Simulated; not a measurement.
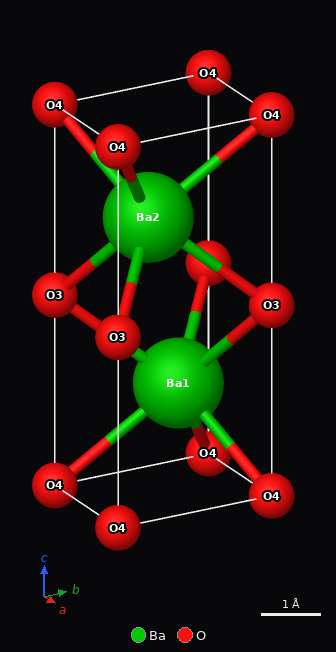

The starting point is a symmetric starting cell of BaO. The picture is a ball-and-stick view of the cell of the calculation, seen slightly off an axis.

All numbers below come from DFT PBEsol, scalar-relativistic, plane waves, PAW. (plane-wave cutoff 420 eV; k-point mesh 9 × 9 × 4; occupations gaussian; smearing width 0.02 eV; no spin polarisation)

Now this is done to it. The cell is strained by +5.9 % along c and +4.4 % across it (volume +15.3 %), the atoms keeping their fractional coordinates. No relaxation follows. The starting cell wasn't computed here and needn't be at equilibrium, so the pressure needn't be due to the change alone.

Q: Predict the response.

A: The pressure is −9.8 GPa (not all of it need come from the change, since the unchanged cell can be under pressure at this level too). The principal stresses (compression positive) are −11.7 GPa along c and −8.8 GPa across it. All forces vanish by symmetry. Among the bonded contacts that change: Ba–O 2.762 → 2.897 Å. The space group stays P6_3/mmc (No. 194).

The changed structure in the same view:

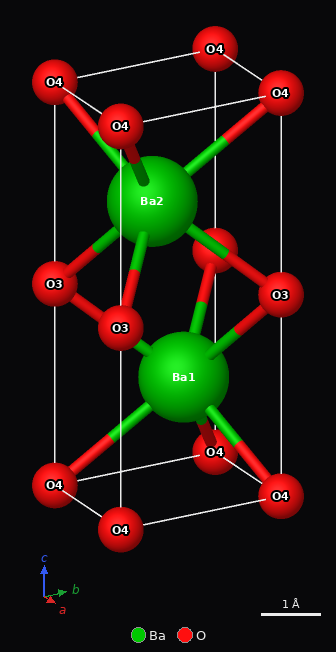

The PBEsol single point behind this (4 atoms in its input) took 7.5 s (wall time) on one thread (processor not recorded). The program was a development build.
